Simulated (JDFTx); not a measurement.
# Cr (Im-3m) in JDFTx: reference runs, part 2 of 2

JDFTx 1.7.0 (patched build).

### Step 3. Single point, PBEsol, collinear spin, ferromagnetic start (cell strained at random at fixed volume)

Contents of Cr.in:

```
lattice \
   -2.7979738535     2.9273199376     2.7720827159 \
    2.7829354130    -2.8278258571     2.8019347195 \
    2.6886116233     2.8628462617    -2.7335001776
coords-type Lattice
ion Cr     0.0065450000    -0.0049150000    -0.0232640000 1

ion-species pseudo/Cr.upf
elec-cutoff 47
elec-ex-corr gga-PBEsol
kpoint-folding 12 12 12
elec-smearing Fermi 0.0018374661
elec-n-bands 14
spintype z-spin
initial-magnetic-moments Cr 3
elec-initial-magnetization 3 no
electronic-SCF nIterations 100 energyDiffThreshold 1e-09
electronic-minimize nIterations 30 energyDiffThreshold 1e-7
converge-empty-states yes
forces-output-coords Cartesian

dump-name run.$VAR
dump End Ecomponents EigStats BandEigs Kpoints Forces Stress
```

Potentials or basis: PseudoDojo-SR-PBEsol-0.4.1-standard with smoothed tails.

Started as:

```sh
$ jdftx -c 1 -i Cr.in -o Cr.out
```

The log of the run:

```text
*************** JDFTx 1.7.0 (patched build) ***************

Input parsed successfully to the following command list (including defaults):

basis kpoint-dependent
converge-empty-states yes
coords-type Lattice
core-overlap-check vector
coulomb-interaction Periodic
davidson-band-ratio 1.1
dump End Forces BandEigs EigStats Ecomponents Stress Kpoints
dump-name run.$VAR
elec-cutoff 47
elec-eigen-algo Davidson
elec-ex-corr gga-PBEsol
elec-initial-magnetization 3.000000 no
elec-n-bands 14 1
elec-smearing Fermi 0.00183747
electronic-minimize  \
	dirUpdateScheme      FletcherReeves \
	linminMethod         DirUpdateRecommended \
	nIterations          30 \
	history              15 \
	knormThreshold       0 \
	maxThreshold         no \
	energyDiffThreshold  1e-07 \
	nEnergyDiff          2 \
	convergeAll          no \
	alphaTstart          1 \
	alphaTmin            1e-10 \
	updateTestStepSize   yes \
	alphaTreduceFactor   0.1 \
	alphaTincreaseFactor 3 \
	nAlphaAdjustMax      3 \
	wolfeEnergy          0.0001 \
	wolfeGradient        0.9 \
	abortOnFailedStep    no \
	fdTest               no
electronic-scf  \
	nIterations	100 \
	energyDiffThreshold	1e-09 \
	residualThreshold	1e-07 \
	mixFraction	0.5 \
	qMetric	0.8 \
	history	10 \
	nEigSteps	2 \
	eigDiffThreshold	1e-08 \
	mixedVariable	Density \
	qKerker	0.8 \
	qKappa	-1 \
	verbose	no \
	mixFractionMag	1.5
exchange-regularization WignerSeitzTruncated
fluid None
fluid-ex-corr lda-TF lda-PZ
fluid-gummel-loop 10 1.000000e-05
fluid-minimize  \
	dirUpdateScheme      PolakRibiere \
	linminMethod         DirUpdateRecommended \
	nIterations          100 \
	history              15 \
	knormThreshold       0 \
	maxThreshold         no \
	energyDiffThreshold  0 \
	nEnergyDiff          2 \
	convergeAll          no \
	alphaTstart          1 \
	alphaTmin            1e-10 \
	updateTestStepSize   yes \
	alphaTreduceFactor   0.1 \
	alphaTincreaseFactor 3 \
	nAlphaAdjustMax      3 \
	wolfeEnergy          0.0001 \
	wolfeGradient        0.9 \
	abortOnFailedStep    no \
	fdTest               no
fluid-solvent H2O 55.338 ScalarEOS \
	epsBulk 78.4 \
	pMol 0.92466 \
	epsInf 1.77 \
	Pvap 1.06736e-10 \
	sigmaBulk 4.62e-05 \
	Rvdw 2.61727 \
	Res 1.42 \
	tauNuc 343133 \
	poleEl 15 7 1
forces-output-coords Cartesian
initial-magnetic-moments  \
	Cr 3
ion Cr   0.006545000000000  -0.004915000000000  -0.023264000000000 1
ion-species pseudo/Cr.upf
ion-width 0
ionic-minimize  \
	dirUpdateScheme      L-BFGS \
	linminMethod         DirUpdateRecommended \
	nIterations          0 \
	history              15 \
	knormThreshold       0.0001 \
	maxThreshold         no \
	energyDiffThreshold  1e-06 \
	nEnergyDiff          2 \
	convergeAll          no \
	alphaTstart          1 \
	alphaTmin            1e-10 \
	updateTestStepSize   yes \
	alphaTreduceFactor   0.1 \
	alphaTincreaseFactor 3 \
	nAlphaAdjustMax      3 \
	wolfeEnergy          0.0001 \
	wolfeGradient        0.9 \
[... 28 lines left out ...]
	abortOnFailedStep    no \
	fdTest               no
lcao-params -1 1e-06 0.00183747
pcm-variant GLSSA13
perturb-minimize  \
	nIterations            0 \
	algorithm              MINRES \
	residualTol            0.0001 \
	residualDiffThreshold  0.0001 \
	CGBypass               no \
	recomputeResidual      no
spintype z-spin
subspace-rotation-factor 1 yes
symmetries automatic
symmetry-threshold 0.0001

---------- Setting up symmetries ----------

Non-trivial transmission matrix:
[   1   1   0  ]
[   0   1   0  ]
[   0   1   1  ]
with reduced lattice vectors:
[     -2.797974      2.901429      2.772083  ]
[      2.782935      2.757044      2.801935  ]
[      2.688612      2.817958     -2.733500  ]

Found 2 point-group symmetries of the bravais lattice
Found 2 space-group symmetries with basis
Applied RMS atom displacement 0 bohrs to make symmetries exact.

---------- Initializing the Grid ----------
R =
[     -2.79797      2.92732      2.77208  ]
[      2.78294     -2.82783      2.80193  ]
[      2.68861      2.86285      -2.7335  ]
unit cell volume = 88.2985
G =
[... 44 lines left out ...]
Cr (M=3) pseudo-atom majority spin occupations:   s ( 1 1 )  p ( 3 )  d ( 3.5 )
Cr (M=3) pseudo-atom minority spin occupations:   s ( 1 1 )  p ( 3 )  d ( 0.5 )
	FillingsUpdate:  mu: +0.457756374  nElectrons: 14.000000  magneticMoment: [ Abs: 0.91714  Tot: +0.90635 ]
LCAOMinimize: Iter:   0  F: -86.2041564801378968  |grad|_K:  1.304e-03  alpha:  1.000e+00
	FillingsUpdate:  mu: +0.605125496  nElectrons: 14.000000  magneticMoment: [ Abs: 1.06140  Tot: +1.06140 ]
LCAOMinimize: Iter:   1  F: -86.3424855308214063  |grad|_K:  2.195e-04  alpha:  3.899e-01  linmin: -4.603e-02  cgtest:  4.279e-01
LCAOMinimize: Encountered beta<0, resetting CG.
[... 13 lines of inner loops ...]
LCAOMinimize: Iter:   7  F: -86.3558118771479712  |grad|_K:  2.584e-07  alpha:  5.795e-01  linmin: -1.735e-05  cgtest:  1.296e-03
	FillingsUpdate:  mu: +0.615263871  nElectrons: 14.000000  magneticMoment: [ Abs: 0.00336  Tot: +0.00301 ]
LCAOMinimize: Iter:   8  F: -86.3558118920713582  |grad|_K:  5.894e-08  alpha:  1.314e+00  linmin: -8.768e-05  cgtest: -1.852e-03
LCAOMinimize: Converged (|Delta F|<1.000000e-06 for 2 iters).

-------- Electronic minimization -----------
Will mix electronic density at each iteration.
	FillingsUpdate:  mu: +0.615263871  nElectrons: 14.000000  magneticMoment: [ Abs: 0.00336  Tot: +0.00301 ]
	FillingsUpdate:  mu: +0.612980634  nElectrons: 14.000000  magneticMoment: [ Abs: 0.00336  Tot: +0.00301 ]
SCF: Cycle:  0   F: -86.364555129356944   dF: -8.743e-03   |Residual|: 4.483e-02   |deigs|: 4.912e-01
	FillingsUpdate:  mu: +0.619577074  nElectrons: 14.000000  magneticMoment: [ Abs: 0.00052  Tot: +0.00037 ]
SCF: Cycle:  1   F: -86.365382735308629   dF: -8.276e-04   |Residual|: 1.466e-02   |deigs|: 1.636e-02
	FillingsUpdate:  mu: +0.617641110  nElectrons: 14.000000  magneticMoment: [ Abs: 0.00013  Tot: +0.00007 ]
SCF: Cycle:  2   F: -86.365440318040996   dF: -5.758e-05   |Residual|: 6.959e-03   |deigs|: 3.216e-03
	FillingsUpdate:  mu: +0.617657564  nElectrons: 14.000000  magneticMoment: [ Abs: 0.00008  Tot: -0.00005 ]
SCF: Cycle:  3   F: -86.365444512888615   dF: -4.195e-06   |Residual|: 7.067e-04   |deigs|: 1.104e-03
	FillingsUpdate:  mu: +0.617571737  nElectrons: 14.000000  magneticMoment: [ Abs: 0.00006  Tot: +0.00003 ]
SCF: Cycle:  4   F: -86.365444679576271   dF: -1.667e-07   |Residual|: 4.153e-04   |deigs|: 6.356e-04
	FillingsUpdate:  mu: +0.617626504  nElectrons: 14.000000  magneticMoment: [ Abs: 0.00004  Tot: +0.00000 ]
SCF: Cycle:  5   F: -86.365444761376935   dF: -8.180e-08   |Residual|: 1.111e-04   |deigs|: 4.882e-04
	FillingsUpdate:  mu: +0.617613977  nElectrons: 14.000000  magneticMoment: [ Abs: 0.00001  Tot: -0.00000 ]
SCF: Cycle:  6   F: -86.365444771533120   dF: -1.016e-08   |Residual|: 2.616e-05   |deigs|: 3.273e-04
	FillingsUpdate:  mu: +0.617611487  nElectrons: 14.000000  magneticMoment: [ Abs: 0.00000  Tot: +0.00000 ]
SCF: Cycle:  7   F: -86.365444772080892   dF: -5.478e-10   |Residual|: 8.389e-06   |deigs|: 1.888e-04
	FillingsUpdate:  mu: +0.617612399  nElectrons: 14.000000  magneticMoment: [ Abs: 0.00000  Tot: +0.00000 ]
SCF: Cycle:  8   F: -86.365444772191921   dF: -1.110e-10   |Residual|: 5.519e-06   |deigs|: 4.078e-04
SCF: Converged (|Delta E|<1.000000e-09 for 2 iters).

Setting wave functions to eigenvectors of Hamiltonian
Converging empty states (this may take a while): |deigs|: 6.797e-04

# Stress tensor in Cartesian coordinates [Eh/a0^3]:
[   0.00122146 -8.61654e-06  8.86455e-05  ]
[ -8.61654e-06   0.00104708 -2.60478e-05  ]
[  8.86455e-05 -2.60478e-05   0.00100213  ]

# Ionic positions in lattice coordinates:
ion Cr   0.006545000000000  -0.004915000000000  -0.023264000000000 1

# Forces in Cartesian coordinates:
force Cr   0.000000000000000   0.000000000000000   0.000000000000000 1

# Energy components:
   Eewald =      -63.5520349806773766
       EH =       19.0533533743758881
     Eloc =      -63.1471681009781989
      Enl =       -6.4112997018663478
      Exc =      -12.9969081118731715
 Exc_core =        2.5287931100763559
       KE =       38.1600314604908206
-------------------------------------
     Etot =      -86.3652329504520253
       TS =        0.0002118217399011
-------------------------------------
        F =      -86.3654447721919212

IonicMinimize: Iter:   0  F: -86.365444772191921  |grad|_K:  0.000e+00
IonicMinimize: Converged (|grad|_K<1.000000e-04).

#--- Lowdin population analysis ---
# oxidation-state Cr +0.101
# magnetic-moments Cr +0.000

Dumping 'run.eigStats' ...
	eMin: -2.015210 at state 868 ( [ +0.000000 +0.000000 +0.000000 ] spin -1 )
	HOMO: +0.617575 at state 1535 ( [ +0.416667 +0.083333 +0.416667 ] spin -1 )
	mu  : +0.617613
	LUMO: +0.617625 at state 384 ( [ +0.250000 +0.083333 -0.166667 ] spin 1 )
	eMax: +1.834460 at state 401 ( [ +0.250000 +0.250000 +0.250000 ] spin 1 )
	HOMO-LUMO gap: +0.000050
	Optical gap  : +0.007007 at state 1473 ( [ +0.333333 -0.333333 +0.250000 ] spin -1 )
Done!
```

It took 8.9 min on 1 thread of Intel Xeon Platinum 8488C (Sapphire Rapids), shared host; peak memory 1.2 GiB.

What came out:

```yaml
Free_energy: -2350.1235 eV
Pressure: -32.1 GPa
Band_gap_on_the_k_mesh: none (metal or under the smearing width)
Net_moment: 0.00 μB per cell
Absolute_moment: 0.00 μB per cell
```

Stress tensor (GPa, compression positive):
```
-35.94   0.25  -2.61
  0.25 -30.81   0.77
 -2.61   0.77 -29.48
```

Levels at points of the mesh, in eV from the Fermi level:
Spin up:
```
           k point  band 5  band 6  band 7  band 8  band 9  band 10
(0.00, 0.00, 0.00)   -7.46   -0.95   -0.78   -0.43    0.95     1.12
(0.00, 0.00, 0.50)   -3.87   -1.94    0.81    0.91    1.24     2.51
(0.00, 0.50, 0.00)   -3.90   -2.08    0.40    1.07    1.44     2.37
(0.00, 0.50, 0.50)   -3.88   -2.19    0.81    1.16    1.40     2.46
(0.50, 0.00, 0.00)   -3.87   -2.15    1.08    1.09    1.30     2.56
(0.50, 0.00, 0.50)   -3.86   -1.92    0.83    1.16    1.18     2.63
(0.50, 0.50, 0.00)   -3.87   -1.96    0.66    0.94    1.29     2.45
(0.50, 0.50, 0.50)   -3.67   -3.60    1.93    2.20    2.38     8.96
```
Spin down:
```tsv
k point	band 3	band 4	band 5	band 6	band 7	band 8	band 9	band 10
(0.00, 0.00, 0.00)	-42.70	-42.67	-7.46	-0.95	-0.78	-0.43	0.95	1.12
(0.00, 0.00, 0.50)	-42.92	-42.70	-3.87	-1.94	0.81	0.91	1.24	2.51
(0.00, 0.50, 0.00)	-42.87	-42.68	-3.90	-2.08	0.40	1.07	1.44	2.37
(0.00, 0.50, 0.50)	-42.91	-42.70	-3.88	-2.19	0.81	1.16	1.40	2.46
(0.50, 0.00, 0.00)	-42.94	-42.71	-3.87	-2.15	1.08	1.09	1.30	2.56
(0.50, 0.00, 0.50)	-42.95	-42.74	-3.86	-1.92	0.83	1.16	1.18	2.63
(0.50, 0.50, 0.00)	-42.89	-42.70	-3.87	-1.96	0.66	0.94	1.29	2.45
(0.50, 0.50, 0.50)	-43.15	-43.10	-3.67	-3.60	1.93	2.20	2.38	8.96
```

Caveat: the cell as given lies far from equilibrium; the starting moments collapsed, and a magnetic state may lie lower.

### Step 4. Equation of state, PBEsol, collinear spin, ferromagnetic start, 12.30 Å³/atom (volume scaled by 0.94)

Contents of Cr.in:

```
lattice \
   -2.7479382206     2.7479382206     2.7479382206 \
    2.7479382206    -2.7479382206     2.7479382206 \
    2.7479382206     2.7479382206    -2.7479382206
coords-type Lattice
ion Cr     0.0000000000     0.0000000000     0.0000000000 1

ion-species pseudo/Cr.upf
elec-cutoff 47
elec-ex-corr gga-PBEsol
kpoint-folding 12 12 12
elec-smearing Fermi 0.0018374661
elec-n-bands 14
spintype z-spin
initial-magnetic-moments Cr 3
elec-initial-magnetization 3 no
electronic-SCF nIterations 100 energyDiffThreshold 1e-09
electronic-minimize nIterations 30 energyDiffThreshold 1e-7
forces-output-coords Cartesian

dump-name run.$VAR
dump End Ecomponents EigStats BandEigs Kpoints Forces Stress ElecDensity Dtot
```

Started as:

```sh
$ jdftx -c 1 -i Cr.in -o Cr.out
```

Wall time 40 s (1 thread of Intel Xeon Platinum 8488C (Sapphire Rapids), shared host); peak memory 0.14 GiB.

Results (log left out):

```
Free energy            : -2350.2685 eV
Pressure               : -22.7 GPa
Band gap on the k mesh : none (metal or under the smearing width)
Net moment             : 0.00 μB per cell
Absolute moment        : 0.00 μB per cell
```

Caveat: the starting moments collapsed, and a magnetic state may lie lower.

### Step 5. Equation of state, PBEsol, collinear spin, ferromagnetic start, 12.56 Å³/atom (volume scaled by 0.96)

Edit Cr.in of step 4 so:

```diff
@@ -1,5 +1,5 @@
 lattice \
-   -2.7479382206     2.7479382206     2.7479382206 \
-    2.7479382206    -2.7479382206     2.7479382206 \
-    2.7479382206     2.7479382206    -2.7479382206
+   -2.7672905358     2.7672905358     2.7672905358 \
+    2.7672905358    -2.7672905358     2.7672905358 \
+    2.7672905358     2.7672905358    -2.7672905358
 coords-type Lattice
@@ -21,2 +21,2 @@
 dump-name run.$VAR
-dump End Ecomponents EigStats BandEigs Kpoints Forces Stress ElecDensity Dtot
+dump End Ecomponents EigStats BandEigs Kpoints Forces Stress
```

Started as:

```sh
$ jdftx -c 1 -i Cr.in -o Cr.out
```

It took 43 s on 1 thread of Intel Xeon Platinum 8488C (Sapphire Rapids), shared host; peak memory 0.14 GiB.

It converged, with:

| Property | Result |
| --- | --- |
| Free energy | -2350.2284 eV |
| Pressure | -26.3 GPa |
| Band gap on the k mesh | none (metal or under the smearing width) |
| Net moment | 0.00 μB per cell |
| Absolute moment | 0.00 μB per cell |

Caveat: the starting moments collapsed, and a magnetic state may lie lower.

### Step 6. Equation of state, PBEsol, collinear spin, ferromagnetic start, 12.82 Å³/atom (volume scaled by 0.98)

Edit Cr.in of step 5 so:

```diff
@@ -1,5 +1,5 @@
 lattice \
-   -2.7672905358     2.7672905358     2.7672905358 \
-    2.7672905358    -2.7672905358     2.7672905358 \
-    2.7672905358     2.7672905358    -2.7672905358
+   -2.7863759012     2.7863759012     2.7863759012 \
+    2.7863759012    -2.7863759012     2.7863759012 \
+    2.7863759012     2.7863759012    -2.7863759012
 coords-type Lattice
```

Potentials or basis: PseudoDojo-SR-PBEsol-0.4.1-standard with smoothed tails.

Started as:

```sh
$ jdftx -c 1 -i Cr.in -o Cr.out
```

Run time: 40 s. Hardware: 1 thread of Intel Xeon Platinum 8488C (Sapphire Rapids), shared host; peak memory 0.14 GiB.

Results (log left out):

- Free energy: -2350.1829 eV
- Pressure: -29.5 GPa
- Band gap on the k mesh: none (metal or under the smearing width)
- Net moment: 0.00 μB per cell
- Absolute moment: 0.00 μB per cell

Caveat: the starting moments collapsed, and a magnetic state may lie lower.

### Step 7. Equation of state, PBEsol, collinear spin, ferromagnetic start, 13.08 Å³/atom

Edit Cr.in of step 6 so:

```diff
@@ -1,5 +1,5 @@
 lattice \
-   -2.7863759012     2.7863759012     2.7863759012 \
-    2.7863759012    -2.7863759012     2.7863759012 \
-    2.7863759012     2.7863759012    -2.7863759012
+   -2.8052033365     2.8052033365     2.8052033365 \
+    2.8052033365    -2.8052033365     2.8052033365 \
+    2.8052033365     2.8052033365    -2.8052033365
 coords-type Lattice
```

Started as:

```sh
$ jdftx -c 1 -i Cr.in -o Cr.out
```

Run time: 42 s. Hardware: 1 thread of Intel Xeon Platinum 8488C (Sapphire Rapids), shared host; peak memory 0.14 GiB.

Results (log left out):

* Free energy: -2350.1324 eV
* Pressure: -32.3 GPa
* Band gap on the k mesh: none (metal or under the smearing width)
* Net moment: 0.00 μB per cell
* Absolute moment: 0.00 μB per cell

Caveat: the cell as given lies far from equilibrium; the starting moments collapsed, and a magnetic state may lie lower.

### Step 8. Equation of state, PBEsol, collinear spin, ferromagnetic start, 13.35 Å³/atom (volume scaled by 1.02)

Edit Cr.in of step 7 so:

```diff
@@ -1,5 +1,5 @@
 lattice \
-   -2.8052033365     2.8052033365     2.8052033365 \
-    2.8052033365    -2.8052033365     2.8052033365 \
-    2.8052033365     2.8052033365    -2.8052033365
+   -2.8237813835     2.8237813835     2.8237813835 \
+    2.8237813835    -2.8237813835     2.8237813835 \
+    2.8237813835     2.8237813835    -2.8237813835
 coords-type Lattice
```

Started as:

```sh
$ jdftx -c 1 -i Cr.in -o Cr.out
```

It took 44 s on 1 thread of Intel Xeon Platinum 8488C (Sapphire Rapids), shared host; peak memory 0.14 GiB.

The run converged. Its results:

| Property | Result |
| --- | --- |
| Free energy | -2350.0776 eV |
| Pressure | -34.8 GPa |
| Band gap on the k mesh | none (metal or under the smearing width) |
| Net moment | 0.00 μB per cell |
| Absolute moment | 0.00 μB per cell |

Caveat: the cell as given lies far from equilibrium; the starting moments collapsed, and a magnetic state may lie lower.

### Step 9. Equation of state, PBEsol, collinear spin, ferromagnetic start, 13.61 Å³/atom (volume scaled by 1.04)

Edit Cr.in of step 8 so:

```diff
@@ -1,5 +1,5 @@
 lattice \
-   -2.8237813835     2.8237813835     2.8237813835 \
-    2.8237813835    -2.8237813835     2.8237813835 \
-    2.8237813835     2.8237813835    -2.8237813835
+   -2.8421181400     2.8421181400     2.8421181400 \
+    2.8421181400    -2.8421181400     2.8421181400 \
+    2.8421181400     2.8421181400    -2.8421181400
 coords-type Lattice
```

Potentials or basis: PseudoDojo-SR-PBEsol-0.4.1-standard with smoothed tails.

Started as:

```sh
$ jdftx -c 1 -i Cr.in -o Cr.out
```

Wall time 44 s (1 thread of Intel Xeon Platinum 8488C (Sapphire Rapids), shared host); peak memory 0.15 GiB.

Results (log left out):

```
Free energy            : -2350.0190 eV
Pressure               : -37.0 GPa
Band gap on the k mesh : none (metal or under the smearing width)
Net moment             : 0.00 μB per cell
Absolute moment        : 0.00 μB per cell
```

Caveat: the cell as given lies far from equilibrium; the starting moments collapsed, and a magnetic state may lie lower.

### Step 10. Equation of state, PBEsol, collinear spin, ferromagnetic start, 13.87 Å³/atom (volume scaled by 1.06)

Edit Cr.in of step 9 so:

```diff
@@ -1,5 +1,5 @@
 lattice \
-   -2.8421181400     2.8421181400     2.8421181400 \
-    2.8421181400    -2.8421181400     2.8421181400 \
-    2.8421181400     2.8421181400    -2.8421181400
+   -2.8602212913     2.8602212913     2.8602212913 \
+    2.8602212913    -2.8602212913     2.8602212913 \
+    2.8602212913     2.8602212913    -2.8602212913
 coords-type Lattice
```

Started as:

```sh
$ jdftx -c 1 -i Cr.in -o Cr.out
```

It took 45 s on 1 thread of Intel Xeon Platinum 8488C (Sapphire Rapids), shared host; peak memory 0.15 GiB.

Results (log left out):

```
Free energy            : -2349.9571 eV
Pressure               : -38.9 GPa
Band gap on the k mesh : none (metal or under the smearing width)
Net moment             : 0.00 μB per cell
Absolute moment        : 0.00 μB per cell
```

Caveat: the cell as given lies far from equilibrium; the starting moments collapsed, and a magnetic state may lie lower.

### Step 11. Equation of state, PBEsol, collinear spin, ferromagnetic start

Potentials or basis: PseudoDojo-SR-PBEsol-0.4.1-standard with smoothed tails.

No new run: the results of the series are fitted here.

What came out:

```
Equilibrium volume : 11.15 Å³/atom (rough: see the caveat)
Bulk modulus       : 285 GPa (rough)
```

Energy against volume, from the lowest point:
```
volume (Å³/atom)  energy (meV/atom)
          12.299               0.00
          12.561              40.03
          12.823              85.63
          13.084             136.11
          13.346             190.91
          13.608             249.52
          13.870             311.42
```

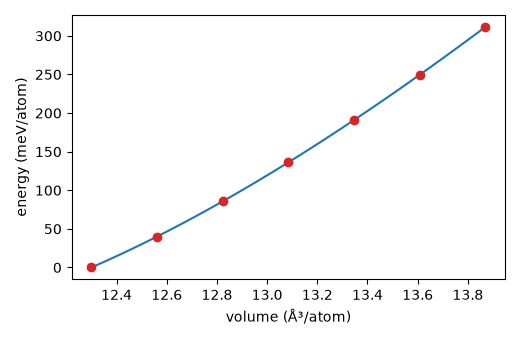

The points and the Birch-Murnaghan fit.

Caveat: the minimum lies outside the volumes run.
